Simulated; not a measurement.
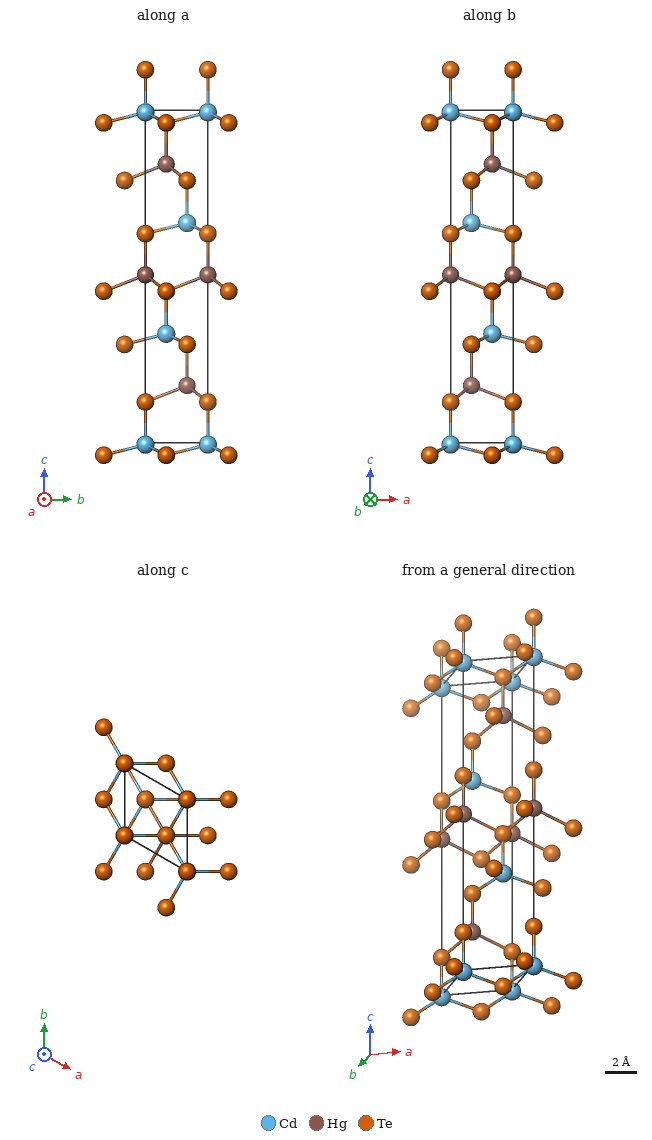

View along the a axis, along the b axis, along the c axis and from a general direction, drawn as a ball-and-stick model. Lines trace the edges of the conventional unit cell. Some neighbours outside the box are added.

Edges and angles: a = 4.736 Å, b = 4.736 Å, c = 21.818 Å, α = 90.00°, β = 90.00°, γ = 120.00°.

The composition is CdHgTe$_{2}$.

Question: Which Bravais lattice does it have?

Answer: Rhombohedral (trigonal R) lattice; the crystal system is trigonal.

Question: Which atoms are bonded to Cd?

Answer: Each Cd has four Te in a distorted tetrahedral arrangement at about 2.8 Å.

Question: What does the coordination shell of Hg look like?

Answer: Four Te in a distorted tetrahedral arrangement at about 2.7 to 2.9 Å.

Question: Is the bonded network molecular, chain-like, layered or three-dimensional?

Answer: The bonds build a three-dimensional framework.

Origin of the cell: a structure listed in the Materials Project. The cell was then strained or its atoms displaced on purpose. A calculation with the program used it as input.

At this level of theory the cell isn't at rest (force components up to 0.9 eV/Å), so its distances can differ from those at equilibrium, the more so the softer the solid.

The PBEsol single point behind this (4 atoms in its input) took 95 s (wall time) on one thread (processor not recorded). The program was a development build.
